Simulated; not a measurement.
System: CsHgBr₃, space group Pm-3m (No. 221).

Structure:
```xyz
5
Lattice="5.7700 0.0000 0.0000 0.0000 5.7700 0.0000 0.0000 0.0000 5.7700" Properties=species:S:1:pos:R:3 pbc="T T T"
Cs    0.0000    0.0000    0.0000
Hg    2.8850    2.8850    2.8850
Br    0.0000    2.8850    2.8850
Br    2.8850    0.0000    2.8850
Br    2.8850    2.8850    0.0000
```

How it was computed, with an electronic-structure code: all atoms of one element of a crystal moved along a line, all else fixed, by plane-wave density functional theory with PAW datasets, free energies less that of the undisturbed cell, pressure positive in compression; scalar-relativistic. Level: r2SCAN, no spin polarisation.

wave cutoff 500 eV; k mesh 8×8×8; occupations Gaussian; smearing width 0.15 eV; k shift (0, 0, 0) (mesh steps); start as given; moved element Br; direction (0, 0, 1) (Cartesian unit vector).

The points at displacement −0.225, −0.075, 0.15 and 0.3 follow from computed ones by symmetry.

Describe the result: the energy change, force along the direction (sum over moved atoms) and pressure against displacement. The displacement takes the values −0.3000, −0.2250, −0.1500, −0.0750, 0.0000, 0.0750, 0.1125, 0.1500, 0.1875, 0.2250, 0.2625, 0.3000 Å.

The energy rises on both sides of the starting structure, which is therefore the lowest of these points. The energy change is 0.0562 eV/cell at displacement −0.3000 Å and 0.0562 eV/cell at 0.3000 Å; the lowest computed point is at displacement 0.0000 Å (0.0000 eV/cell). The force along the direction (sum over moved atoms) falls from 0.56 eV/Å at displacement −0.3000 Å to −0.56 eV/Å at 0.3000 Å, and changes sign near 0.000 Å. The pressure goes from −1.308 GPa at displacement −0.3000 Å to −1.308 GPa at 0.3000 Å, not monotonically, with a low of −1.981 GPa at 0.0000 Å. The harmonic force constant k (E = k x²/2 near the start) is 0.656 eV/Å².

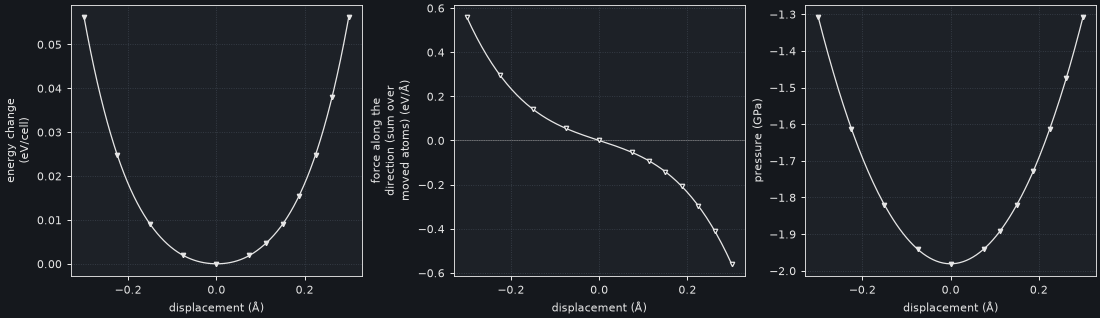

Note: reference crystal is not relaxed.

Cost: 8 of the runs behind this (r2SCAN single point; inputs of 5 atoms) took 32 s to 2.3 min of wall time each (median 1.9 min), on one thread of Arm Neoverse V1 or Arm Neoverse V2. Launch command: `dft run input.yaml --threads 1 --pin off --max-ram 2560MiB --backend cpu --events-out ev --progress --plain --runs-dir out`. The hosts were shared, and the program was a development build.
